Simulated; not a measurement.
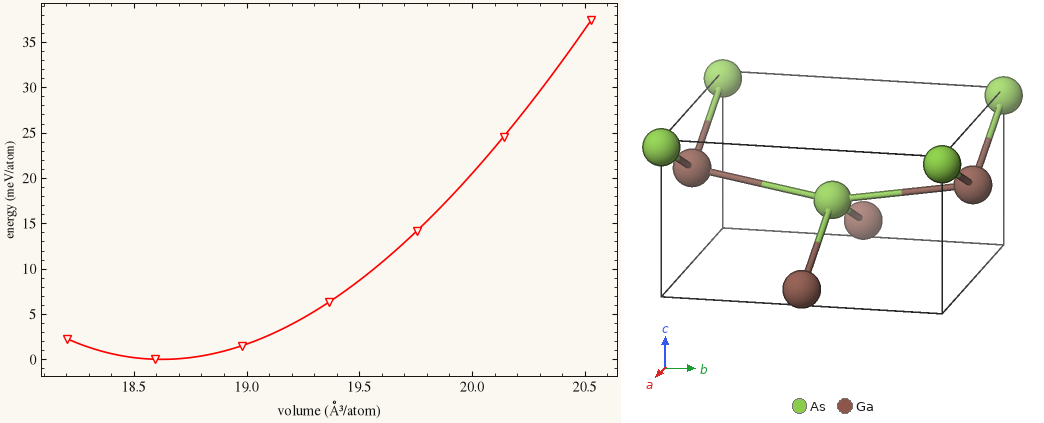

Plotted: energy against volume for GaAs, space group Imm2 (No. 44). The conventional cell is drawn beside the plot.

Starting cell:
```cif
data_structure
_symmetry_space_group_name_H-M 'P 1'
_symmetry_Int_Tables_number 1
_cell_length_a 3.9079
_cell_length_b 3.9079
_cell_length_c 3.9079
_cell_angle_alpha 101.290
_cell_angle_beta 95.334
_cell_angle_gamma 135.337
_cell_volume 38.73
loop_
_atom_site_label
_atom_site_type_symbol
_atom_site_fract_x
_atom_site_fract_y
_atom_site_fract_z
_atom_site_occupancy
As1 As 0.95242 0.95242 0.00000 1
Ga1 Ga 0.60206 0.10206 0.50000 1
```

How it was computed, with an electronic-structure code: all-electron LAPW DFT, no spin polarisation; energies at scaled volumes of the given cell, shape and fractions fixed, counted from the fit's minimum, third-order Birch-Murnaghan fit. Level: r2SCAN.

```csv
setting,value
k mesh,10×10×10
occupations,Fermi–Dirac
smearing width,0.05 eV
potentials,"all electron LAPW, scalar relativistic"
program settings,basis error eV/atom 0.001
```

This calculation gives: equilibrium volume 18.62 Å³/atom and bulk modulus 73.6 GPa.

Now the level changes from r2SCAN to PBEsol. How do these quantities change?

The equilibrium volume falls from 18.62 to 18.30 Å³/atom (−1.7 %) and the bulk modulus rises from 73.6 to 75.4 GPa (+2.4 %).

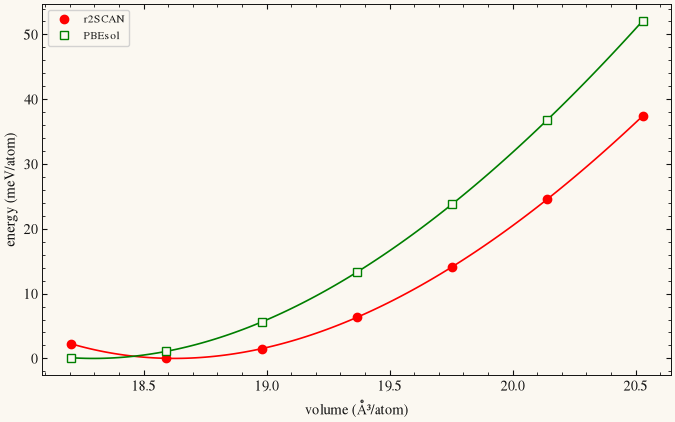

The two results together.

For both, limits of the calculation: the atomic fractions, and in a volume scan the shape, are frozen while scaling, which makes layered, chain and framework solids too stiff.

V0 and the bulk modulus come from third-order Birch–Murnaghan fits.

Wall times with 2 atoms in the input: PBEsol equation of state, 13 min; r2SCAN equation of state, 14 min. They ran on one thread of Arm Neoverse N1. Each time covers all that its run computed. The hosts were shared, so the times are rough. The program was a development build.
